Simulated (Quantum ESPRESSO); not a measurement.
# Energy of KTaO₃ along an even scaling of the cell

System: KTaO₃ (5 atoms in the cell).
Method: Kohn-Sham DFT of a periodic cell, PBEsol, GBRV 1.5 PBEsol, no spin polarisation (Quantum ESPRESSO 7.5).

The 7 runs differ only in the geometry, by an even scaling of the cell at fixed fractional positions. The structure derives from an entry of the Crystallography Open Database.

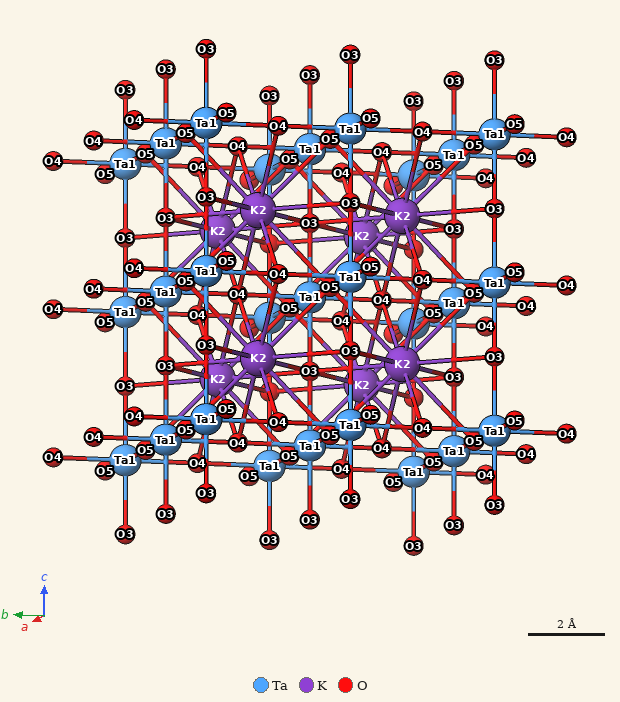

Figure 1. The structure of run 4 (ball-and-stick view of the cell of the calculation, repeated 2 × 2 × 2, seen at an oblique angle; bonded neighbours outside the cell are drawn too; atoms are numbered from 1 in the order of the input).

**Input of run 4**
```
&CONTROL
  calculation = 'scf'
  prefix = 'pwscf'
  outdir = './tmp'
  pseudo_dir = './pseudo'
  tstress = .true.
  disk_io = 'nowf'
/
&SYSTEM
  ibrav = 0
  nat = 5
  ntyp = 3
  ecutwfc = 56
  ecutrho = 448
  nbnd = 28
  occupations = 'smearing'
  smearing = 'fd'
  degauss = 0.00367493
/
&ELECTRONS
  conv_thr = 1d-09
  electron_maxstep = 120
  mixing_beta = 0.5
/
ATOMIC_SPECIES
Ta   180.9479 ta_pbesol_v1.uspp.F.UPF
K     39.0983 k_pbesol_v1.4.uspp.F.UPF
O     15.9990 o_pbesol_v1.2.uspp.F.UPF
CELL_PARAMETERS angstrom
   3.9883000000    0.0000000000    0.0000000000
   0.0000000000    3.9883000000    0.0000000000
   0.0000000000    0.0000000000    3.9883000000
ATOMIC_POSITIONS crystal
Ta     0.0000000000    0.0000000000    0.0000000000
K      0.5000000000    0.5000000000    0.5000000000
O      0.0000000000    0.0000000000    0.5000000000
O      0.0000000000    0.5000000000    0.0000000000
O      0.5000000000    0.0000000000    0.0000000000
K_POINTS automatic
7 7 7 0 0 0
```

Command:
```bash
OMP_NUM_THREADS=1 mpirun -n 2 pw.x -nk 2 -in pw.in > pw.out
```

Run 3 differs from it as follows:
```diff
-   3.9883000000    0.0000000000    0.0000000000
-   0.0000000000    3.9883000000    0.0000000000
-   0.0000000000    0.0000000000    3.9883000000
+   3.9615320794    0.0000000000    0.0000000000
+   0.0000000000    3.9615320794    0.0000000000
+   0.0000000000    0.0000000000    3.9615320794
```

**Results, with one run withheld**

| run | volume per atom (Å³) | free energy per atom, from the lowest run given (meV) | pressure (GPa) | gap on the mesh (eV) |
| --- | --- | --- | --- | --- |
| 1 | 11.927 | 32.94 | 14.39 | 2.32 |
| 2 | 12.180 | 14.17 | 9.02 | 2.28 |
| 3 | 12.434 | ? | ? | ? |
| 4 | 12.688 | 0.00 | −0.11 | 2.19 |
| 5 | 12.942 | 3.01 | −3.97 | 2.15 |
| 6 | 13.196 | 11.80 | −7.43 | 2.10 |
| 7 | 13.449 | 25.79 | −10.52 | 2.06 |

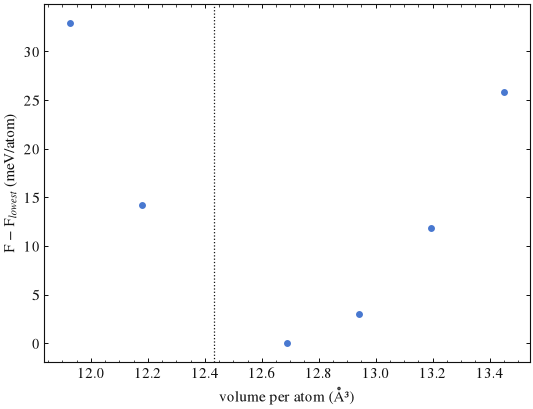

Figure 2. Free energy per atom of the runs given; the dotted line marks run 3.

What should run 3 give?

A cubic polynomial in V^(−2/3) (the Birch–Murnaghan form), fitted to the 6 runs given, misses them by at most 0.02 meV per atom. With x = V^(−2/3) − 0.18360 Å⁻², it reads F = 0.0027404 − 198.14 x + 5.3764e+05 x² + 8.1922e+05 x³ (meV per atom). At run 3 it gives 3.46 meV per atom, and the run itself gives 3.47. The slope of the fit gives a pressure −dF/dV of 4.39 GPa there, and the run prints 4.20 GPa. The two needn't agree exactly: the fit is approximate, and the printed stress carries an error of its own. The fit has its minimum at 12.692 Å³ per atom, where V d²F/dV² gives 204 GPa: the bulk modulus at this level, since symmetry fixes the shape and the positions. The gap on the mesh goes, without turning, from 2.32 eV in run 1 to 2.06 eV in run 7; run 3 has 2.23 eV. These are gaps of this functional on this mesh, which can miss the band edges; they aren't the measured gap.

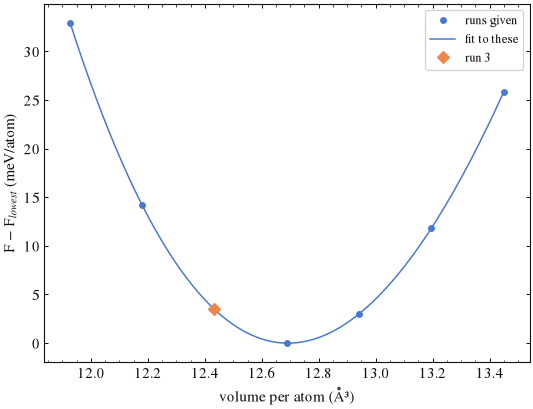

Figure 3. The fit and the withheld run.

**Some lines of the output (run 3)**
```
[...]
     total energy              =    -295.92434158 Ry
     total energy              =    -295.92441107 Ry
     total energy              =    -295.92456650 Ry
     total energy              =    -295.92457363 Ry
     total energy              =    -295.92457875 Ry
     total energy              =    -295.92457853 Ry
     total energy              =    -295.92457881 Ry
     total energy              =    -295.92457882 Ry
     total energy              =    -295.92457883 Ry
     the Fermi energy is    10.1278 ev
!    total energy              =    -295.92457883 Ry
     The total energy is F=E-TS. E is the sum of the following terms:
     Computing stress (Cartesian axis) and pressure
          total   stress  (Ry/bohr**3)                   (kbar)     P=       42.03
```

Notes on the run: negative rho. Spin–orbit coupling is left out, which matters for Ta.

Time and hardware: 7 timed runs behind this (PBEsol single point; inputs of 5 atoms) took 25 to 29 s of wall time each (median 27 s), on 2 MPI ranks of Intel Xeon 6975P-C (Granite Rapids). The hosts were shared with other jobs.
